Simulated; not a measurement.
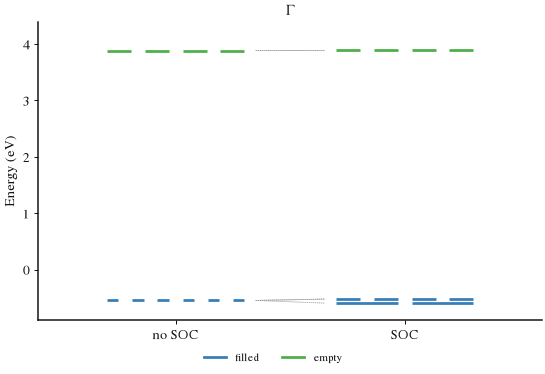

Levels at Γ, each bar one state with spin counted. Zero is the valence top without spin-orbit coupling, and the two sets are aligned on the mean of the six top valence states at Γ.

System: fluorite-type ZrO₂, space group Fm-3m, 3 atoms in the primitive cell; cubic a = 5.090 Å. Run without spin-orbit coupling: r2SCAN, built-in PAW, 8×8×8 k mesh, 500 eV cutoff, fixed occupations. Run with it: r2SCAN, built-in PAW, 7×7×7 k mesh, 500 eV cutoff, Fermi-Dirac smearing of 0.05 eV. Neither carries moments.

How does spin-orbit coupling split the valence top at Γ?

The threefold valence top at Γ (six states with spin) splits into a fourfold level on top and a twofold one 0.071 eV below it, the split-off level.

What happens to the direct gaps?

The vertical gap goes from 4.43 to 4.41 eV at Γ.

The PAW data sets were made with another functional. LDA, GGA and most meta-GGA functionals understate gaps. The usual form of ZrO2 is monoclinic (baddeleyite).

Wall times with 3 atoms in the input: r2SCAN band structure with spin-orbit coupling, 9.8 s on 2 threads of AMD EPYC 9R45 (Zen 5); r2SCAN elastic-constant run, 29 s on 2 threads of Arm Neoverse V1. Each time covers all that its run computed. The hosts were shared with other jobs. The program was a development build.
